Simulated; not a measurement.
Consider Ti (slab).

Input file:

```
crystal:
  lattice:
    - [5.7102790045, 0.0, 0.0]
    - [0.0, 5.7102790045, 0.0]
    - [0.0, 0.0, 24.0566655098]
  atoms:
    - { symbol: Ti, position: [0.25, 0.25, 0.3325481662] }
    - { symbol: Ti, position: [0.25, 0.75, 0.3325481662] }
    - { symbol: Ti, position: [0.75, 0.25, 0.3325481662] }
    - { symbol: Ti, position: [0.75, 0.75, 0.3325481662] }
    - { symbol: Ti, position: [0.5, 0.5, 0.4164703749] }
    - { symbol: Ti, position: [0.5, 0.0, 0.4164703749] }
    - { symbol: Ti, position: [0.0, 0.5, 0.4164703749] }
    - { symbol: Ti, position: [0.0, 0.0, 0.4164703749] }
    - { symbol: Ti, position: [0.7496395166, 0.7501523918, 0.5005318306] }
    - { symbol: Ti, position: [0.7520669101, 0.2501731929, 0.506754209] }
    - { symbol: Ti, position: [0.2484602915, 0.7497676651, 0.5029245734] }
    - { symbol: Ti, position: [0.2497363032, 0.2497939229, 0.5005076418] }
    - { symbol: Ti, position: [0.0108850972, -0.0003506311, 0.5868186668] }
    - { symbol: Ti, position: [0.0110586397, 0.5004111917, 0.5868318908] }
    - { symbol: Ti, position: [0.486081387, 0.0050111003, 0.5859482753] }
    - { symbol: Ti, position: [0.4861101018, 0.4952145114, 0.5858969681] }
basis:
  ecutwfc: 420
kpoints:
  mp_grid: { grid: [4, 4, 1] }
hamiltonian:
  xc: pbe
  dispersion: d3bj
scf:
  occupations: { method: gaussian, width: 0.1 }
output:
  forces: true
  eigenvalues: true
  write_density: true
  volumetric_format: npy
efield:
  axis: 3
  dipole_correction: true
  ramp_width: 0.04
```

Command:

```sh
dft run input.yaml --threads 4 --pin off --max-ram 12288MiB --backend cpu --events-out ev --progress --plain --runs-dir out
```

Not relaxed (largest force component 0.9 eV/Å); computed without spin polarisation.

Method: DFT PBE+D3(BJ), scalar-relativistic, plane waves, PAW.

Q: Predict the valence pseudo-density between the atoms.

A: Ti–Ti (2.86 Å): ρ at the midpoint is about 0.2 e/Å³.

Q: Does the calculation give a band gap?

A: It has no gap at the Fermi level in this calculation.

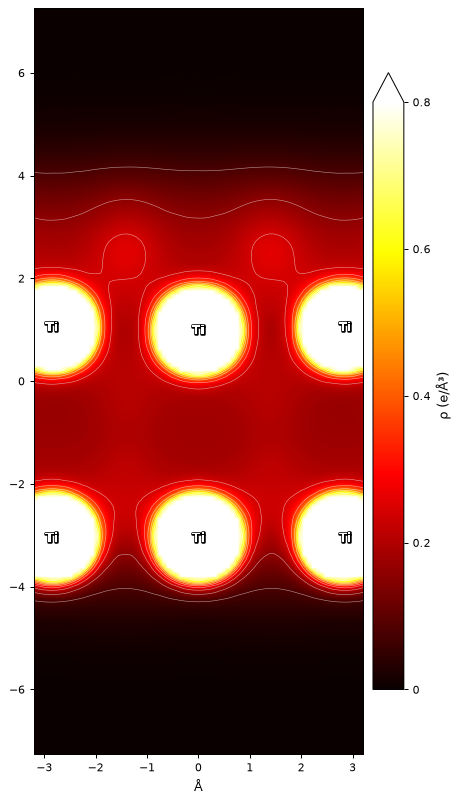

Computed valence pseudo-density on the (100) plane of the calculation cell, a cut from vacuum to vacuum. 

The PBE+D3(BJ) single point behind this (16 atoms in its input) needed 21 s (wall time) on 4 threads of Arm Neoverse V2, with a peak memory of 2 GiB. The host was shared, and the program was a development build.
